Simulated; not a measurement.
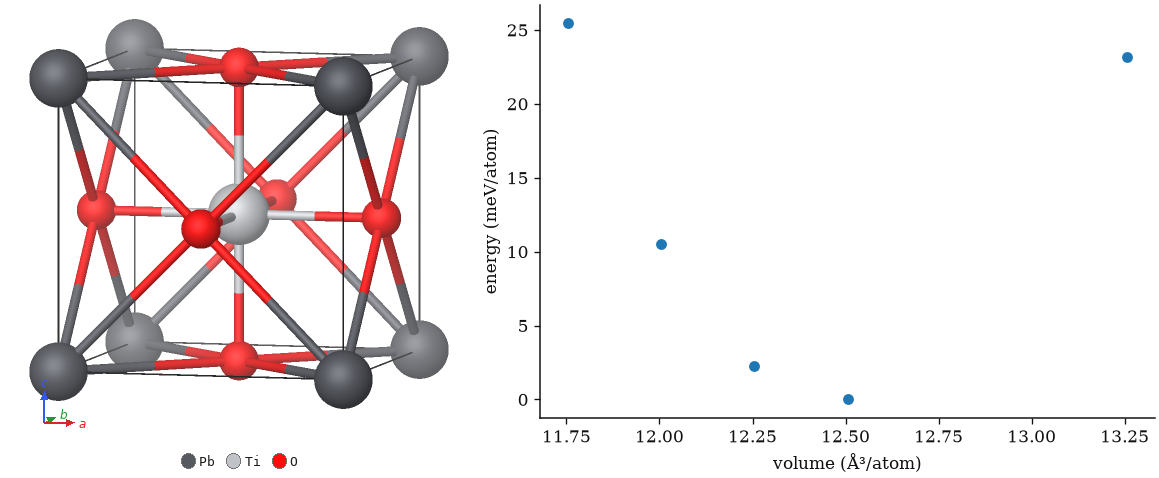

The figure shows the energy against volume for TiPbO₃, space group Pm-3m (No. 221). The conventional cell is drawn beside the plot.

Cell as given: a = 3.969 Å, b = 3.969 Å, c = 3.969 Å, α = 90.00°, β = 90.00°, γ = 90.00°; 5 atoms.

Method: all-electron LAPW DFT, no spin polarisation; energies at scaled volumes of the given cell, shape and fractions fixed, counted from the fit's minimum, third-order Birch-Murnaghan fit. Level: PBE.

| setting | value |
| --- | --- |
| k mesh | 7×7×7 |
| occupations | Fermi–Dirac |
| smearing width | 0.05 eV |
| potentials | all electron LAPW, scalar relativistic |
| program settings | basis error eV/atom 0.001 |

The points at volume 12.76 Å³/atom and 13.01 Å³/atom are left out of the plot. What values does the calculation give there?

| volume (Å³/atom) | energy (meV/atom) |
| --- | --- |
| 12.76 | 3.11 |
| 13.01 | 11.00 |

Limits of the calculation: spin-orbit coupling left out, heavy elements.

Cost: the PBE equation of state behind this (5 atoms in its input) took 3.8 min of wall time on 4 threads of Intel Xeon at 2.5 GHz (Skylake/Cascade Lake). The host was shared, and the program was a development build.
